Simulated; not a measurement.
**Geometry relaxation, with input and output: SrTiO3 (part 1 of 2)**

SrTiO3 (5 atoms in the cell), computed with DFT PBE, scalar-relativistic, plane waves, PAW, no spin polarisation.

The structure derives from an entry of the Crystallography Open Database.

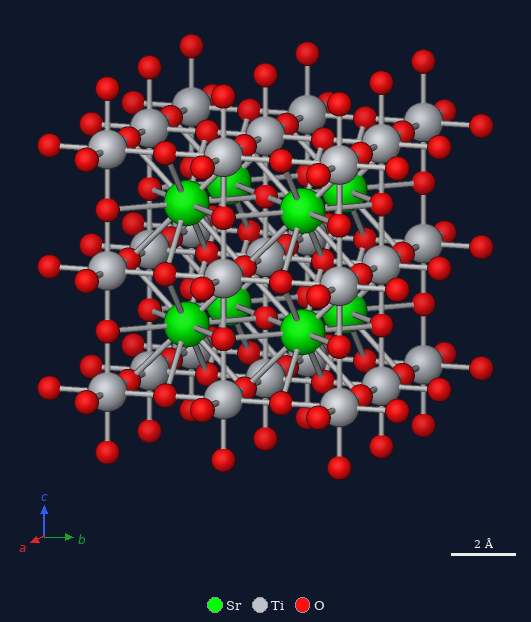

Fig. 1: The starting structure (ball-and-stick view of the cell of the calculation, repeated 2 × 2 × 2, seen slightly off an axis; bonded neighbours outside the cell are drawn too). An atom can appear more than once, as a periodic image.

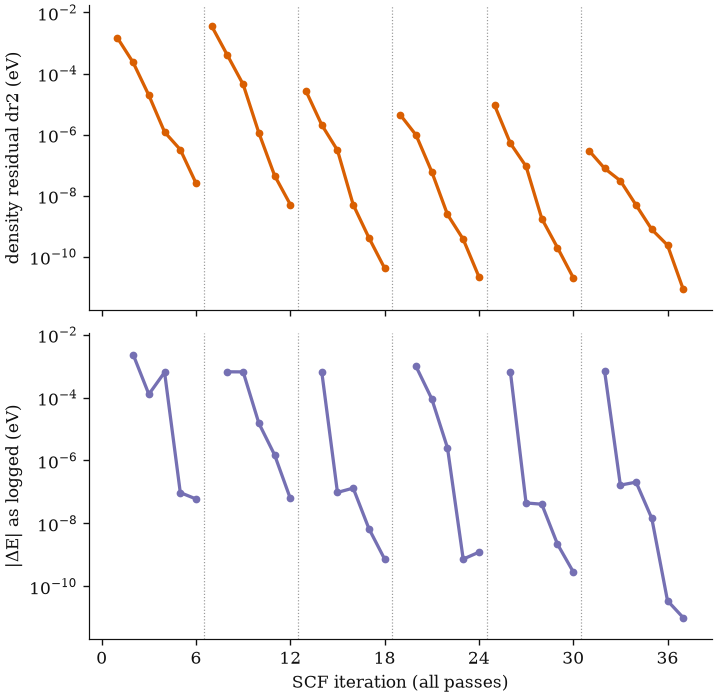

Fig. 2: Convergence of the self-consistent field: density residual dr2 and size of the energy change against the SCF iteration. The dotted lines part the SCF passes of the relaxation: geometry steps, rejected trials and re-solves on a re-selected basis. The 6 passes take 6 to 7 iterations each, 37 in all.

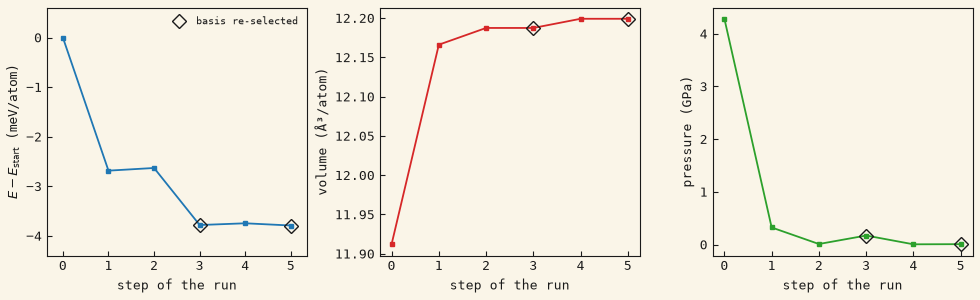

Fig. 3: Progress of the relaxation, step by step (the first geometry is step 0 here and step 1 in the log).

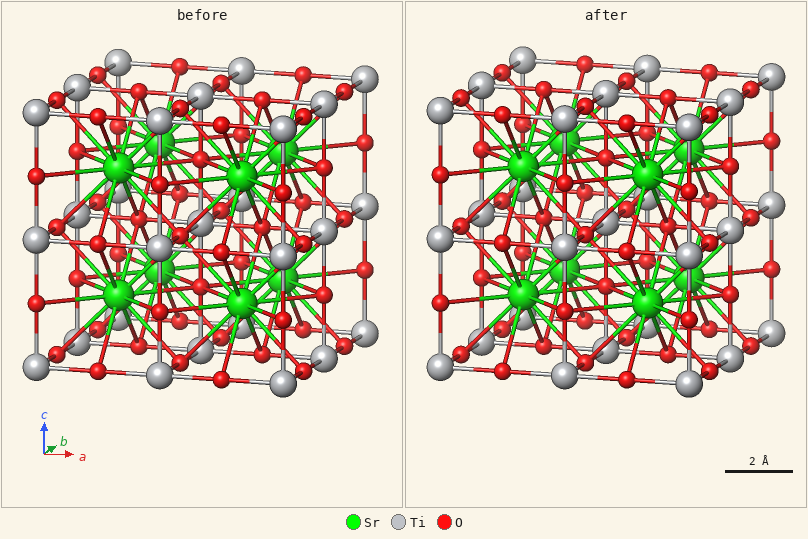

Fig. 4: Before (left) and after (right) the relaxation, at one scale (ball-and-stick view of the cell of the calculation, repeated 2 × 2 × 2, seen slightly off an axis). No atom moves by more than 0.005 Å relative to the cell. The volume changes by +2.4 %, with a = b = c 3.905 → 3.936 Å (+0.8 %). Distances before and after: Sr1–O3 2.761 → 2.783 Å, Ti2–O3 1.953 → 1.968 Å. The space group stays Pm-3m (No. 221). After 3 geometry steps the energy has fallen by 3.7 meV per atom. All forces vanish by symmetry, so only the cell relaxes. The pressure goes from 4.28 to 0.01 GPa. The energy change given includes the shifts at the re-selections in mid-walk, which come without any move. A last SCF at the same geometry on a re-selected plane-wave basis shifts the energy by next to nothing (0.0 meV per atom). (Atoms are counted from 1 in the order of the input.)

The input and output of the run follow.

Input:
```yaml
crystal:
  lattice:
    - [3.90528, 0.0, 0.0]
    - [0.0, 3.90528, 0.0]
    - [0.0, 0.0, 3.90528]
  atoms:
    - { symbol: Sr, position: [0.5, 0.5, 0.5] }
    - { symbol: Ti, position: [0.0, 0.0, 0.0] }
    - { symbol: O, position: [0.5, 0.0, 0.0] }
    - { symbol: O, position: [0.0, 0.5, 0.0] }
    - { symbol: O, position: [0.0, 0.0, 0.5] }
basis:
  ecutwfc: 420
kpoints:
  mp_grid: { grid: [8, 8, 8] }
hamiltonian:
  xc: pbe
scf:
  occupations: { method: gaussian, width: 0.02 }
output:
  forces: true
  stress: true
  eigenvalues: true
relax:
  adjacent_minimum: "off"
  f_tol: 0.005
  max_steps: 80
  cell: { stress_tol: 0.05 }
```

Command:
```bash
dft run input.yaml --threads 2 --pin off --max-ram 5120MiB --backend cpu --events-out ev --progress --plain --runs-dir out
```

The program's output:
```
Engine: dft, x86_64-unknown-linux-gnu
Pseudopotentials: kind: paw
Pseudopotential: Sr, paw, valence charge 10, recommended cutoff 420 eV (normal), Sr.paw
Pseudopotential: Ti, paw, valence charge 12, recommended cutoff 420 eV (normal), Ti.paw
Pseudopotential: O, paw, valence charge 6, recommended cutoff 420 eV (normal), O.paw
Functional definition: PBE
  parameter kappa = 0.804
  parameter beta = 0.06672455060314922
  exchange = pbe_x(kappa = kappa, mu = beta*pi^2/3)
  correlation = pbe_c(beta = beta)
Crystal: 5 atoms, lattice volume = 59.560 Å³
Basis set: ecut = 420 eV, 1189 PW (Γ), exchange–correlation on 54×54×54 points (8 copies of the dense FFT grid, shifted against one another)
Bands: 25, of which v1, the nominal top of the filled ones, is band 20 counted from 1 (19 counted from 0)
Symmetry: 48 space group operations
Space group: Pm-3m (ITA 221), of the structure as read, at distance tolerance 3.9e-5 Å
k-points: 35 of 512
Non-local potential: Sr, projectors of the file, l = 0: 3, l = 1: 2, l = 2: 2
Non-local potential: Ti, projectors of the file, l = 0: 3, l = 1: 2, l = 2: 3, l = 3: 1
Non-local potential: O, projectors of the file, l = 0: 2, l = 1: 2, l = 2: 1
PAW form: soft (Blöchl's): semilocal exchange-correlation on the pseudo side does not see the compensation charge
PAW one-centre angular grid: Sr, 110 points (default); XC on 64 Gauss nodes
PAW one-centre angular grid: Ti, 590 points (default); XC on 64 Gauss nodes
PAW one-centre angular grid: O, 110 points (default); XC on 64 Gauss nodes
Initial density: superposition of atomic densities (neutral atoms: chi_scale 0, normalization atom), corrected by the library's trained network
Initial wavefunctions: pseudopotential atomic-orbital guess
Functional: x = pbe(κ = 0.804, μ = 0.2195149727645171), c = pbe(β = 0.06672455060314922)
SCF iter   1: F=—  HF=-7754.465438 eV  |F-HF|=—  |Δ(HF+E_count)|=         —  Δρ=2.05e-3  dr2=1.47e-3  ethr=1.77e-3  ⟨swp⟩=7.6  Hψ=4732  notcnv=0
preconditioner: auto → Resta (q_TF=auto, 2.553 Å⁻¹)  ε∞=5.6  [insulator: Δε(μ)=1.868 eV  Ē_g=12.253 eV  σ=0.020 eV  W_gap=1.00  n_scr=18 (ndim 8)  ℏωp=26.4 eV  f_vac=0.000  D(μ)=0.00/eV (n_scr^D=0)  ε∞_Penn≈5.6]
SCF iter   2: F=—  HF=-7754.467773 eV  |F-HF|=—  |Δ(HF+E_count)|=   2.33e-3  Δρ=9.63e-4  dr2=2.30e-4  ethr=3.67e-6  ⟨swp⟩=3.2  Hψ=1908  notcnv=0  defer=17
SCF iter   3: F=—  HF=-7754.467899 eV  |F-HF|=—  |Δ(HF+E_count)|=   1.27e-4  Δρ=2.13e-4  dr2=1.93e-5  ethr=5.76e-7  ⟨swp⟩=2.3  Hψ=1141  notcnv=0  defer=20
SCF iter   4: F=—  HF=-7754.468535 eV  |F-HF|=—  |Δ(HF+E_count)|=   6.35e-4  Δρ=4.04e-5  dr2=1.21e-6  ethr=4.81e-8  ⟨swp⟩=2.0  Hψ=1481  notcnv=0  defer=20
SCF iter   5: F=—  HF=-7754.468534 eV  |F-HF|=—  |Δ(HF+E_count)|=   9.50e-8  Δρ=1.67e-5  dr2=3.20e-7  ethr=3.03e-9  ⟨swp⟩=2.0  Hψ=1250  notcnv=0  defer=20
SCF iter   6: F=-7754.468534 eV  HF=-7754.468534 eV  |F-HF|=1.80e-8  |Δ(HF+E_count)|=   5.95e-8  Δρ=4.70e-6  dr2=2.55e-8  ethr=2.50e-10  ⟨swp⟩=8.6  Hψ=3964  notcnv=0
SCF 1 converged in 6 iterations: F = -7754.468534 eV  dr2 = 2.55e-8
  greatest PAW one-centre occupation: 0.999 electrons in one spin orbital (limit 2), on the Ti atom at site 1 (counted from 0), in its partial waves of l = 0
relax step   1: F+E_penalty+E_count = -7754.46853437 eV  Δ(F+E_penalty+E_count) = +0.000e0 eV  max|allowed force component| = 5.496e-30 eV/Å  Δτ_max = 0.0000 Å  P = +4.284 GPa  Ω = 59.560 Å³  (6 SCF iters, dr2 threshold 1.00e-7 eV, accepted)
Crystal: 5 atoms, lattice volume = 60.831 Å³
Basis set: ecut = 420 eV, 1213 PW (Γ), exchange–correlation on 54×54×54 points (8 copies of the dense FFT grid, shifted against one another)
Initial density: handed on by an earlier stage of this run
Initial wavefunctions: those handed on with the density
iter 1 solved again at ethr=8.33e-6 eV; its pass at ethr=3.10e-3 eV (dr2=3.33e-3 eV) is discarded
SCF iter   1: F=—  HF=-7754.481940 eV  |F-HF|=—  |Δ(HF+E_count)|=         —  Δρ=2.79e-3  dr2=3.56e-3  ethr=8.33e-6  ⟨swp⟩=1.7  Hψ=4908  notcnv=0
preconditioner: auto → Resta (q_TF=auto, 2.544 Å⁻¹)  ε∞=5.6  [insulator: Δε(μ)=1.820 eV  Ē_g=12.108 eV  σ=0.020 eV  W_gap=1.00  n_scr=18 (ndim 8)  ℏωp=26.1 eV  f_vac=0.001  D(μ)=0.00/eV (n_scr^D=0)  ε∞_Penn≈5.6]
SCF iter   2: F=—  HF=-7754.481282 eV  |F-HF|=—  |Δ(HF+E_count)|=   6.58e-4  Δρ=8.94e-4  dr2=3.95e-4  ethr=8.33e-6  ⟨swp⟩=2.1  Hψ=1378  notcnv=0
SCF iter   3: F=—  HF=-7754.481935 eV  |F-HF|=—  |Δ(HF+E_count)|=   6.54e-4  Δρ=2.93e-4  dr2=4.39e-5  ethr=9.88e-7  ⟨swp⟩=2.3  Hψ=1330  notcnv=0
SCF iter   4: F=—  HF=-7754.481951 eV  |F-HF|=—  |Δ(HF+E_count)|=   1.52e-5  Δρ=5.08e-5  dr2=1.13e-6  ethr=1.10e-7  ⟨swp⟩=2.7  Hψ=1572  notcnv=0
iter 5 did not close the SCF: its close was put off for the readings that it lacked (scf_convergence_deferred on its scf_iter line)
SCF iter   5: F=-7754.481952 eV  HF=-7754.481952 eV  |F-HF|=4.83e-8  |Δ(HF+E_count)|=   1.50e-6  Δρ=9.42e-6  dr2=4.54e-8  ethr=2.83e-9  ⟨swp⟩=2.0  Hψ=1366  notcnv=0
SCF iter   6: F=-7754.481952 eV  HF=-7754.481952 eV  |F-HF|=2.64e-9  |Δ(HF+E_count)|=   6.19e-8  Δρ=2.42e-6  dr2=5.10e-9  ethr=1.13e-10  ⟨swp⟩=2.4  Hψ=3115  notcnv=0
SCF 2 converged in 6 iterations: F = -7754.481952 eV  dr2 = 5.10e-9
relax step   2: F+E_penalty+E_count = -7754.48195219 eV  Δ(F+E_penalty+E_count) = -1.342e-2 eV  max|allowed force component| = 7.757e-30 eV/Å  Δτ_max = 0.0000 Å  P = +0.325 GPa  Ω = 60.831 Å³  energy of the carried Pulay correction = -4.584e-3 eV  (6 SCF iters, dr2 threshold 5.00e-7 eV, accepted)
Crystal: 5 atoms, lattice volume = 60.937 Å³
iter 1 solved again at ethr=7.48e-8 eV; its pass at ethr=3.10e-3 eV (dr2=2.99e-5 eV) is discarded
SCF iter   1: F=—  HF=-7754.481025 eV  |F-HF|=—  |Δ(HF+E_count)|=         —  Δρ=2.39e-4  dr2=2.65e-5  ethr=7.48e-8  ⟨swp⟩=2.1  Hψ=4550  notcnv=0
preconditioner: auto → Resta (q_TF=auto, 2.543 Å⁻¹)  ε∞=5.6  [insulator: Δε(μ)=1.840 eV  Ē_g=12.107 eV  σ=0.020 eV  W_gap=1.00  n_scr=18 (ndim 8)  ℏωp=26.1 eV  f_vac=0.001  D(μ)=0.00/eV (n_scr^D=0)  ε∞_Penn≈5.6]
SCF iter   2: F=—  HF=-7754.481683 eV  |F-HF|=—  |Δ(HF+E_count)|=   6.58e-4  Δρ=6.56e-5  dr2=2.07e-6  ethr=6.64e-8  ⟨swp⟩=2.0  Hψ=1509  notcnv=0
SCF iter   3: F=—  HF=-7754.481683 eV  |F-HF|=—  |Δ(HF+E_count)|=   9.60e-8  Δρ=2.48e-5  dr2=3.06e-7  ethr=5.18e-9  ⟨swp⟩=2.1  Hψ=1330  notcnv=0
iter 4 did not close the SCF: its close was put off for the readings that it lacked (scf_convergence_deferred on its scf_iter line)
SCF iter   4: F=-7754.481683 eV  HF=-7754.481683 eV  |F-HF|=6.33e-9  |Δ(HF+E_count)|=   1.32e-7  Δρ=4.31e-6  dr2=5.04e-9  ethr=7.66e-10  ⟨swp⟩=2.1  Hψ=1246  notcnv=0
iter 5 did not close the SCF: its close was put off for the readings that it lacked (scf_convergence_deferred on its scf_iter line)
SCF iter   5: F=-7754.481683 eV  HF=-7754.481683 eV  |F-HF|=5.98e-10  |Δ(HF+E_count)|=   6.81e-9  Δρ=8.56e-7  dr2=4.16e-10  ethr=1.26e-11  ⟨swp⟩=2.4  Hψ=1502  notcnv=0
SCF iter   6: F=-7754.481683 eV  HF=-7754.481683 eV  |F-HF|=2.00e-11  |Δ(HF+E_count)|=  7.30e-10  Δρ=2.24e-7  dr2=4.18e-11  ethr=1.04e-12  ⟨swp⟩=1.4  Hψ=2374  notcnv=0
SCF 3 converged in 6 iterations: F = -7754.481683 eV  dr2 = 4.18e-11
relax step   3: F+E_penalty+E_count = -7754.48168336 eV  Δ(F+E_penalty+E_count) = +2.688e-4 eV  max|allowed force component| = 4.529e-30 eV/Å  Δτ_max = 0.0000 Å  P = +0.011 GPa  Ω = 60.937 Å³  energy of the carried Pulay correction = -4.965e-3 eV  (6 SCF iters, dr2 threshold 2.64e-7 eV, accepted)
Initial wavefunctions: pseudopotential atomic-orbital guess (no wavefunctions were taken with the density)
iter 1 solved again at ethr=3.87e-7 eV; its pass at ethr=3.10e-3 eV (dr2=1.55e-4 eV) is discarded
SCF iter   1: F=—  HF=-7754.486365 eV  |F-HF|=—  |Δ(HF+E_count)|=         —  Δρ=3.16e-4  dr2=4.39e-6  ethr=3.87e-7  ⟨swp⟩=3.8  Hψ=7051  notcnv=0
preconditioner: auto → Resta (q_TF=auto, 2.543 Å⁻¹)  ε∞=5.6  [insulator: Δε(μ)=1.844 eV  Ē_g=12.108 eV  σ=0.020 eV  W_gap=1.00  n_scr=18 (ndim 8)  ℏωp=26.1 eV  f_vac=0.001  D(μ)=0.00/eV (n_scr^D=0)  ε∞_Penn≈5.6]
SCF iter   2: F=—  HF=-7754.487341 eV  |F-HF|=—  |Δ(HF+E_count)|=   9.76e-4  Δρ=1.57e-4  dr2=9.63e-7  ethr=1.10e-8  ⟨swp⟩=2.0  Hψ=1575  notcnv=0
SCF iter   3: F=—  HF=-7754.487432 eV  |F-HF|=—  |Δ(HF+E_count)|=   9.09e-5  Δρ=2.81e-5  dr2=6.05e-8  ethr=2.41e-9  ⟨swp⟩=2.0  Hψ=1400  notcnv=0
SCF iter   4: F=—  HF=-7754.487435 eV  |F-HF|=—  |Δ(HF+E_count)|=   2.52e-6  Δρ=2.64e-6  dr2=2.40e-9  ethr=1.51e-10  ⟨swp⟩=2.1  Hψ=1398  notcnv=0
SCF iter   5: F=—  HF=-7754.487435 eV  |F-HF|=—  |Δ(HF+E_count)|=  7.28e-10  Δρ=7.47e-7  dr2=3.72e-10  ethr=6.00e-12  ⟨swp⟩=2.7  Hψ=1462  notcnv=0
SCF iter   6: F=-7754.487435 eV  HF=-7754.487435 eV  |F-HF|=7.28e-12  |Δ(HF+E_count)|=   1.21e-9  Δρ=1.72e-7  dr2=2.19e-11  ethr=1.00e-12  ⟨swp⟩=3.5  Hψ=3835  notcnv=0
SCF 4 converged in 6 iterations: F = -7754.487435 eV  dr2 = 2.19e-11
```

A run of the PBE cell relaxation behind this (5 atoms in its input) took 6.5 s (wall time) on 2 threads of Intel Xeon Platinum 8581C (Emerald Rapids), with a peak memory of 0.44 GiB. The host was shared, so the time is rough. The program was a development build.
